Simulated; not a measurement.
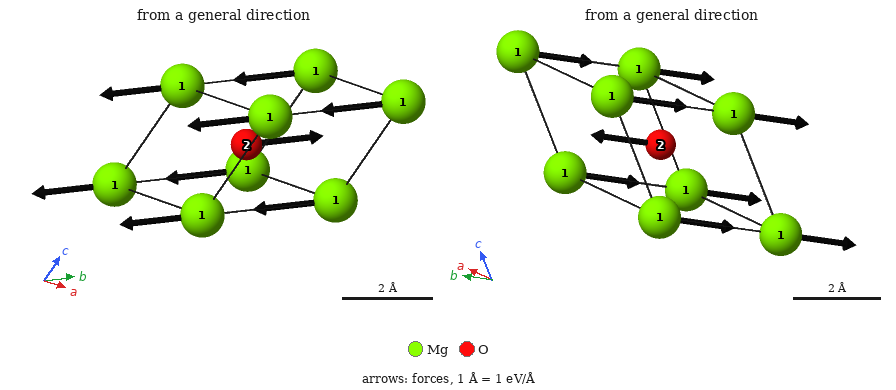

The figure gives a spheres-only picture of the atoms, viewed from two general directions. The edges of the simulation cell are marked. The arrows are the computed forces on the atoms.

System: MgO. The calculation used DFT r2SCAN, scalar-relativistic, plane waves, PAW, with plane-wave cutoff 500 eV, 10×10×10 k-mesh, Gaussian smearing of 0.05 eV, no spin polarisation.

Question: Is the structure at rest?

Answer: No. The atoms still feel forces of up to about 1.4 eV/Å, far above a usual threshold of 0.01 to 0.03 eV/Å.

Question: Where is the maximum force, and how large is it?

Answer: Mg1 and O2, about 1.4 eV/Å.

The cell started as a measured structure from the Crystallography Open Database. The cell was then strained or its atoms displaced on purpose. A calculation with the program used it as input.

The r2SCAN single point behind this (2 atoms in its input) took 14 s (wall time) on one thread of Intel Xeon at 2.5 GHz (Skylake/Cascade Lake), with a peak memory of 0.42 GiB. The host was shared, and the program was a development build.
